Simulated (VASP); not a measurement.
## As: 7 runs along one coordinate

System: As (R-3m, 2 atoms in the cell).
Method: Kohn-Sham DFT of a periodic cell, PBE, VASP PAW PBE potentials, recommended, no spin polarisation (VASP 6.6.1).

The 7 runs differ only in the geometry, by an even scaling of the cell at fixed fractional positions. The structure derives from an entry of the Crystallography Open Database.

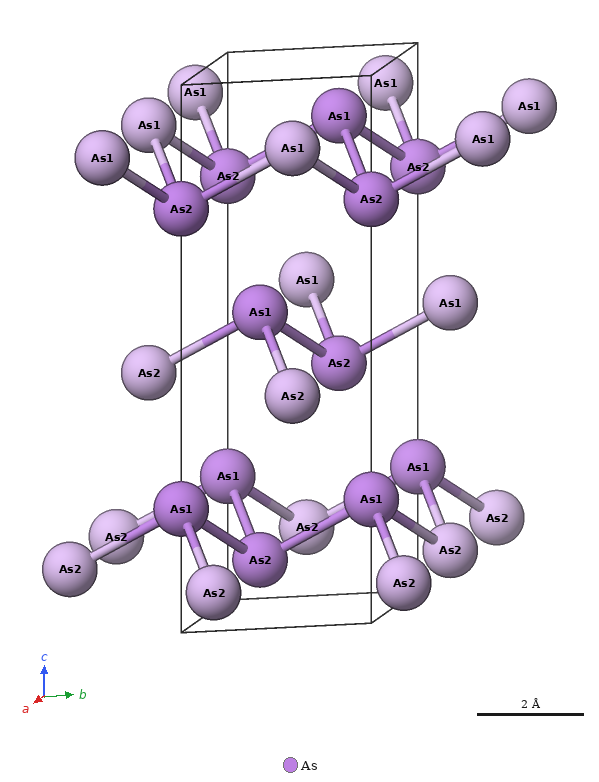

Figure 1. The structure of run 4 (ball-and-stick view of the cell 3 times as large as that of the calculation, set on its symmetry axes, seen slightly off an axis; neighbours outside the cell are drawn fainter; atoms are numbered from 1 in the order of the input).

### INCAR of run 4
```
SYSTEM = As
ALGO = Normal
EDIFF = 1E-7
ENCUT = 520
GGA = PE
ISIF = 2
ISMEAR = -1
LASPH = .TRUE.
LCHARG = .FALSE.
LREAL = .FALSE.
LWAVE = .FALSE.
NBANDS = 12
NELM = 60
PREC = Accurate
SIGMA = 0.05
```

### KPOINTS of run 4
```
k-points
0
G
  9 9 9
  0 0 0
```

### POSCAR of run 4
```
As
1.0
    1.8807968987      1.0858785957      3.5140619945
   -1.8807968987      1.0858785957      3.5140619945
    0.0000000000     -2.1717571915      3.5140619945
As
2
Direct
    0.2260000000      0.2260000000      0.2260000000
    0.7740000000      0.7740000000      0.7740000000
```

Command:
```bash
cat potpaw_PBE.64/As/POTCAR > POTCAR
mpirun -np 1 vasp_std > vasp.out
```

Run 6 has the same physical settings and fractional positions; its lattice vectors (Å) are:
```
   1.905547    1.100168    3.560305
  -1.905547    1.100168    3.560305
   0.000000   -2.200336    3.560305
```

### Results, with one run withheld

| run | volume per atom (Å³) | free energy per atom, from the lowest run given (meV) | pressure (GPa) |
| --- | --- | --- | --- |
| 1 | 20.239 | 69.09 | 10.00 |
| 2 | 20.669 | 45.21 | 7.81 |
| 3 | 21.100 | 26.94 | 5.82 |
| 4 | 21.530 | 13.74 | 4.03 |
| 5 | 21.961 | 5.14 | 2.40 |
| 6 | 22.392 | ? | ? |
| 7 | 22.822 | 0.00 | −0.39 |

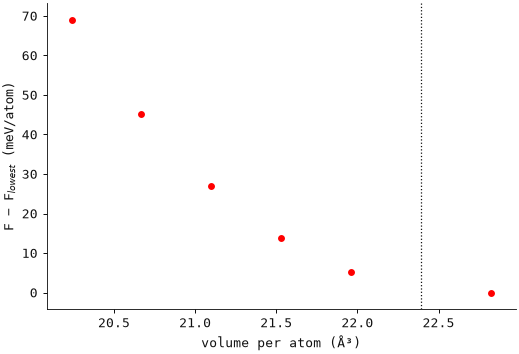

Figure 2. Free energy per atom of the runs given; the dotted line marks run 6.

Fit the runs given and predict run 6.

A cubic polynomial in V^(−2/3) (the Birch–Murnaghan form), fitted to the 6 runs given, misses them by at most 0.01 meV per atom. With x = V^(−2/3) − 0.12990 Å⁻², it reads F = 18.407 + 7263.7 x + 7.1366e+05 x² + 6.7299e+05 x³ (meV per atom). At run 6 it gives 0.69 meV per atom, and the run itself gives 0.69. The slope of the fit gives a pressure −dF/dV of 0.93 GPa there, and the run prints 0.94 GPa. The fit has its minimum at 22.689 Å³ per atom, where V d²F/dV² gives 68.7 GPa. Cell shape and fractional positions are held, so this is the stiffness under even scaling; the relaxed bulk modulus wasn't computed.

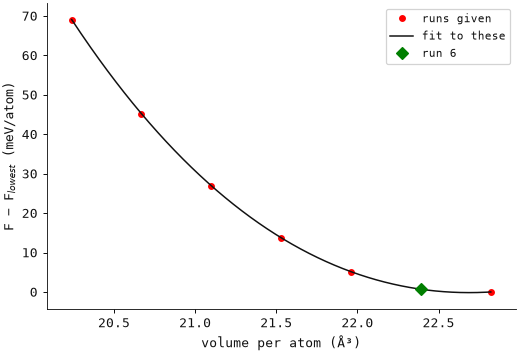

Figure 3. The fit and the withheld run.

### OSZICAR and lines of OUTCAR (run 6)
```
N       E                     dE             d eps       ncg     rms          rms(c)
DAV:   1     0.290757256109E+02    0.29076E+02   -0.41690E+03  2040   0.694E+02
DAV:   2    -0.765788954292E+01   -0.36734E+02   -0.34949E+02  2804   0.108E+02
DAV:   3    -0.935389830205E+01   -0.16960E+01   -0.16881E+01  2588   0.241E+01
DAV:   4    -0.936306088811E+01   -0.91626E-02   -0.91620E-02  2288   0.199E+00
DAV:   5    -0.936308484873E+01   -0.23961E-04   -0.23960E-04  2552   0.113E-01    0.319E+00
DAV:   6    -0.935343988056E+01    0.96450E-02   -0.55851E-03  2296   0.455E-01    0.192E+00
DAV:   7    -0.934858348022E+01    0.48564E-02   -0.12461E-02  2384   0.699E-01    0.880E-02
DAV:   8    -0.934870133209E+01   -0.11785E-03   -0.55413E-04  2440   0.138E-01    0.341E-02
DAV:   9    -0.934875319670E+01   -0.51865E-04   -0.68390E-05  2460   0.521E-02    0.139E-02
DAV:  10    -0.934875352892E+01   -0.33222E-06   -0.49624E-06  2400   0.126E-02    0.374E-03
DAV:  11    -0.934875358893E+01   -0.60004E-07   -0.97172E-07  2392   0.620E-03
   1 F= -.93487536E+01 E0= -.93480492E+01  d E =-.140874E-02
[... from OUTCAR:]
  free energy    TOTEN  =        -9.34875359 eV
  energy without entropy =       -9.34734485  energy(sigma->0) =       -9.34804922
 E-fermi :   5.0060     XC(G=0):  -9.7940     alpha+bet : -9.8509
  free  energy   TOTEN  =        -9.3487535889 eV
  energy  without entropy=       -9.3473448516  energy(sigma->0) =       -9.34804922
```

Wall times with 2 atoms in the input: PBE single point, 25 s; PBE equation of state (6 runs), 24 to 31 s each. They ran on one MPI rank of Intel Xeon Platinum 8488C (Sapphire Rapids). The times give a sense of scale, and aren't a controlled comparison. The hosts were shared with other jobs.
